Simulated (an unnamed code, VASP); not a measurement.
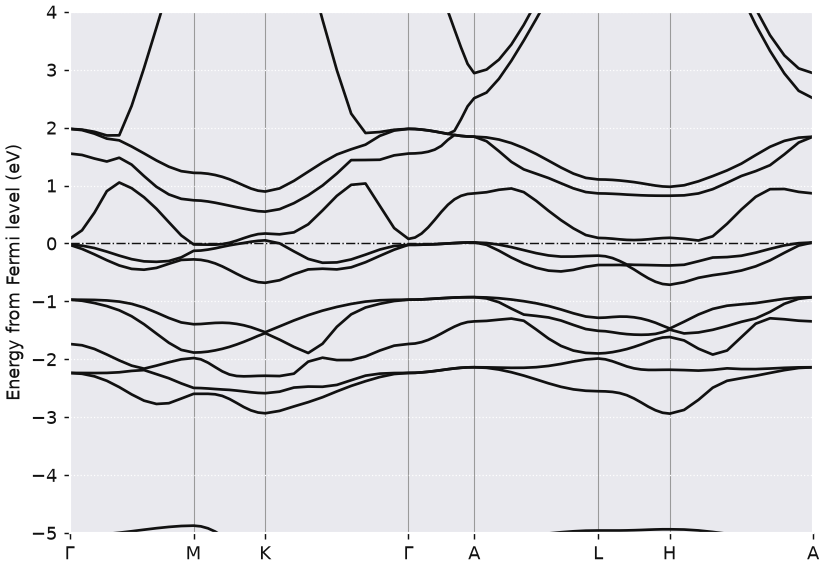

Band structure. Energies are counted from the Fermi level. The path runs straight from each named point to the next.

> Which system does the plot belong to?
A. rocksalt MgO, space group Fm-3m, 2 atoms in the primitive cell (cubic a = 4.194 Å); r2SCAN
B. CoO, space group P3m1, 4 atoms in the cell (a = 3.198 Å, c = 5.229 Å (hexagonal axes)); PBEsol
C. fcc Rh, space group Fm-3m, 1 atom in the primitive cell (cubic a = 3.796 Å); PBE

B. A metal: bands cross the Fermi level along this path. A hexagonal (primitive) lattice: the path Γ–M–K–Γ–A–L–H–A runs through the special points of its Brillouin zone.

Method: PBEsol, all-electron LAPW, collinear spin, no spin-orbit coupling, 10×10×5 k mesh, Fermi-Dirac smearing of 0.05 eV (unnamed code).

The run ends antiferromagnetic, with site moments up to 2.22 μB. Semilocal functionals often make such compounds metallic where correlation or magnetic order opens a gap, which also shifts bond lengths. The magnetic state is the one that this start led to; another may lie lower. The cell is at −10 GPa in this functional. Most measured crystals of this composition in the Crystallography Open Database have another space group (No. 225). Bands are joined in order of energy, so crossings between the computed points show as kinks or gaps.

Wall times: PBE band structure in the unnamed code, 8.4 s on one thread of Arm Neoverse V1; PBEsol band structure in the unnamed code (4 atoms), 88 s on 4 threads of Arm Neoverse V2. Each time covers all that its run computed. The hosts were shared, and the unnamed code was a development build.
